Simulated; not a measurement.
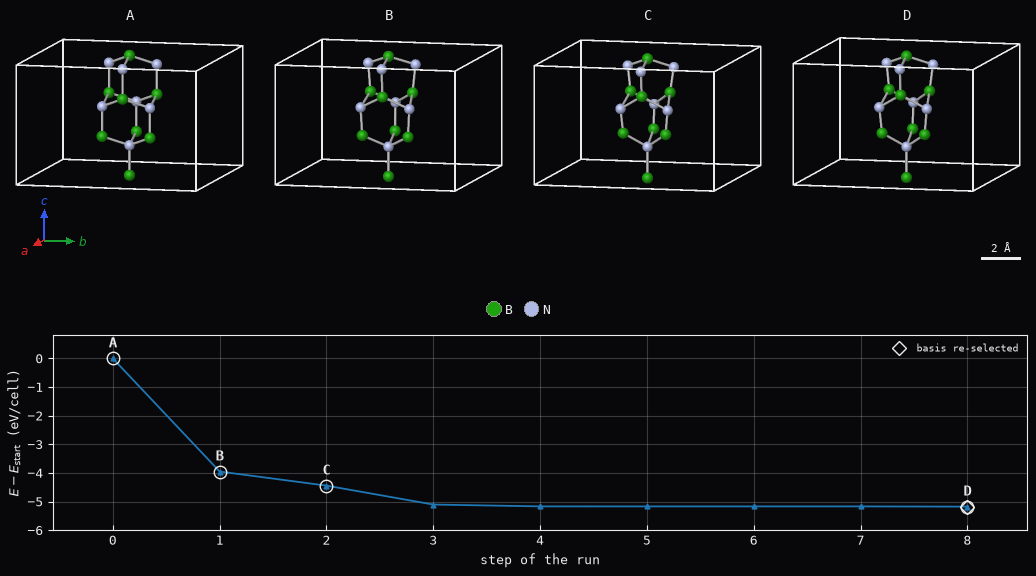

Frames of a relaxation of a wire of composition BN, marked on the history of the run. A ball-and-stick model of the cell of the calculation, with the vacuum cut short, seen slightly off an axis.

Case: wire along [1 1 1], 14 atoms a period.

All numbers below come from DFT PBE, scalar-relativistic, plane waves, PAW. Set-up: plane-wave cutoff 420 eV; k-point mesh 1 × 1 × 6; occupations gaussian; smearing width 0.05 eV; collinear spin; cell relaxed at fixed a, b, alpha, beta, gamma; force threshold 0.02 eV/Å; at most 45 steps.

### Describe the path.

The largest moves relative to the centre of the atoms, 0.26 Å, are those of B atoms. By element the largest moves are B 0.26 Å, N 0.10 Å. Along the periodic axis the drawn cell goes c 6.278 → 6.364 Å (+1.4 %). Near-neighbour distances that change, for instance: B–B 2.563 → 2.162 Å, B–B 2.563 → 2.252 Å, B–N 1.570 → 1.369 Å, B–N 1.570 → 1.514 Å. Among the angles between lasting bonds that change: B–N–B 109.5° → 87.5°, N–B–N 109.5° → 126.4°, B–N–B 109.5° → 97.1°. The energy falls by 5.175 eV per cell of the calculation in 7 accepted moves (8 points after the start). The largest force component goes from 4.6 to 0.0022 eV/Å. At 1 point the geometry stayed and the basis and grid were re-selected for the new cell (energy shift of 7.4 meV per cell of the calculation at most each time). The program noted that the starting moments weren't kept. The run may lie on a higher electronic state than the lowest, so the end point isn't shown to be the ground-state structure. Cost: 2.9 min on 4 threads of Intel(R) Xeon(R) 6975P-C (Granite Rapids), with other jobs on the host, peak memory 1.6 GiB. Energy changes below include the shifts from bases selected anew. From step 0 to 1: B atoms move most (0.20 Å), energy −3.950 eV per cell of the calculation. From step 1 to 2: B atoms move most (0.17 Å), energy −0.493 eV per cell of the calculation. From step 2 to 8: B atoms move most (0.04 Å), energy −0.733 eV per cell of the calculation.
